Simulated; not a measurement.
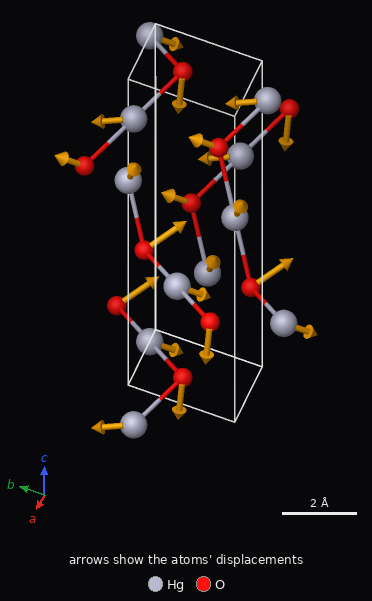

Normal modes of a crystal of HgO at 1.02 times its rest volume, space group P3₁21 (No. 152), at the zone centre. The optical levels lie at 28, 44 (×2), 65, 99 (×2), 120, 163 (×2), 402, 453 (×2), 573, 588 (×2) cm⁻¹. One mode is drawn. Displacements are drawn as orange arrows; their common scale and sign are arbitrary. A ball-and-stick model of the cell of the calculation, seen from a free direction.

All numbers below come from DFT PBE, scalar-relativistic, plane waves, PAW. (plane-wave cutoff 420 eV; k-point mesh 9 × 9 × 4; occupations fixed; no spin polarisation)

Frequencies are those without the non-analytic (LO–TO) term.

Question: Which of these frequencies is the drawn mode's?

Answer: The level at 44 cm⁻¹. This is the E mode (doubly degenerate; one member of the set is drawn), optical level 2 of 10, counted from below, infrared- and Raman-active by symmetry. It mainly bends the Hg–O bonds; the kinetic energy is shared as Hg 90 %, O 10 %. Its infrared intensity is 0.1 (D/Å)²/amu for the set.

Timing: the PBE phonon run behind this needed 6.7 min (wall time) on 2 threads (processor not recorded). The program was a development build.
